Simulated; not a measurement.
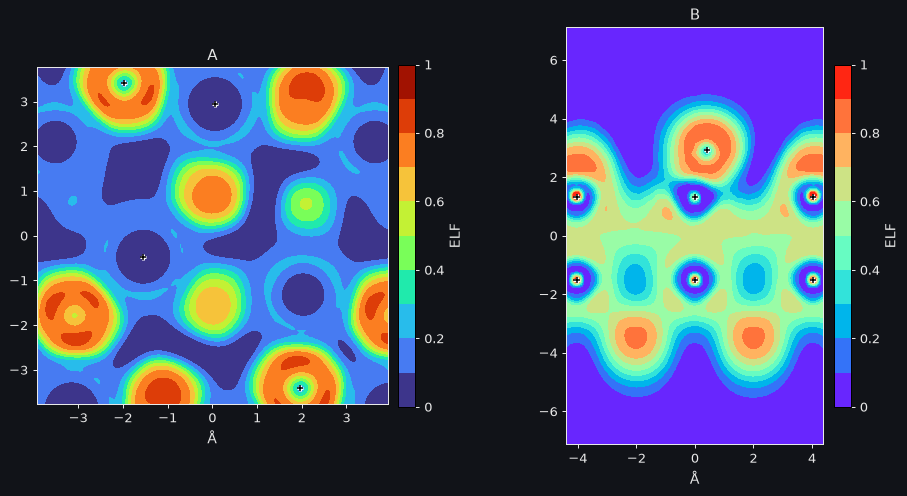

The ELF of 2 systems, each on a plane through atoms (crosses mark nuclei in the plane).

Computed with an electronic-structure code, DFT PBE, scalar-relativistic, plane waves, PAW.

System 1: SnO2, the (111) plane of the conventional cell. Space group Pbcn; a cell that goes back to a database of computed crystals (as listed there, or changed since), not necessarily the ambient phase; PAW files of the earlier set (soft_1).

System 2: Al16O (slab), the (100) plane of the calculation cell, a cut from vacuum to vacuum. PAW files of the earlier set (soft_1).

```yaml
crystal:
  lattice:
    - [5.71352, 0.00000, 0.00000]
    - [0.00000, 8.08013, 0.00000]
    - [0.00000, 0.00000, 19.74328]
  atoms:
    - { symbol: Al, position: [0.25000, 0.25000, 0.20260] }
    - { symbol: Al, position: [0.25000, 0.75000, 0.20260] }
    - { symbol: Al, position: [0.75000, 0.25000, 0.20260] }
    - { symbol: Al, position: [0.75000, 0.75000, 0.20260] }
    - { symbol: Al, position: [0.00000, 0.00000, 0.27495] }
    - { symbol: Al, position: [0.00000, 0.50000, 0.27495] }
    - { symbol: Al, position: [0.50000, 0.00000, 0.27495] }
    - { symbol: Al, position: [0.50000, 0.50000, 0.27495] }
    - { symbol: Al, position: [0.25000, 0.25000, 0.34955] }
    - { symbol: Al, position: [0.25000, 0.75000, 0.34955] }
    - { symbol: Al, position: [0.75000, 0.25000, 0.34955] }
    - { symbol: Al, position: [0.75000, 0.75000, 0.34955] }
    - { symbol: Al, position: [0.00000, 0.00000, 0.41752] }
    - { symbol: Al, position: [0.00000, 0.50000, 0.41752] }
    - { symbol: Al, position: [0.50000, 0.00000, 0.41752] }
    - { symbol: Al, position: [0.50000, 0.50000, 0.41752] }
    - { symbol: O, position: [0.00000, 0.05000, 0.49922] }
```

> Match each panel to its system.

Panel A is system 1, SnO2: the plane holds Sn and O. Sn–O (2.09 Å): the ELF peaks at about 0.80 in the valence shell of O, 0.6 Å from its nucleus, and is about 0.25 at the midpoint; no shared electron pair shows on this line. Panel B is system 2, Al16O: the plane holds Al and O. Al–O (1.66 Å): the ELF peaks at about 0.80 in the valence shell of O, 0.7 Å from its nucleus, and is about 0.75 at the midpoint.

Wall-clock times: PBE relaxation (17 atoms), 42 s on 2 threads of Intel Xeon 6975P-C (Granite Rapids); PBE cell relaxation (12 atoms), 50 s on 4 threads of Intel Xeon Platinum 8488C (Sapphire Rapids). Launch command of the longer: `dft run input.yaml --threads 4 --pin off --max-ram 8192MiB --backend cpu --events-out ev --progress --plain --runs-dir out`. The times give a sense of scale, and aren't a controlled comparison. The hosts were shared, so the times are rough. The program was a development build.
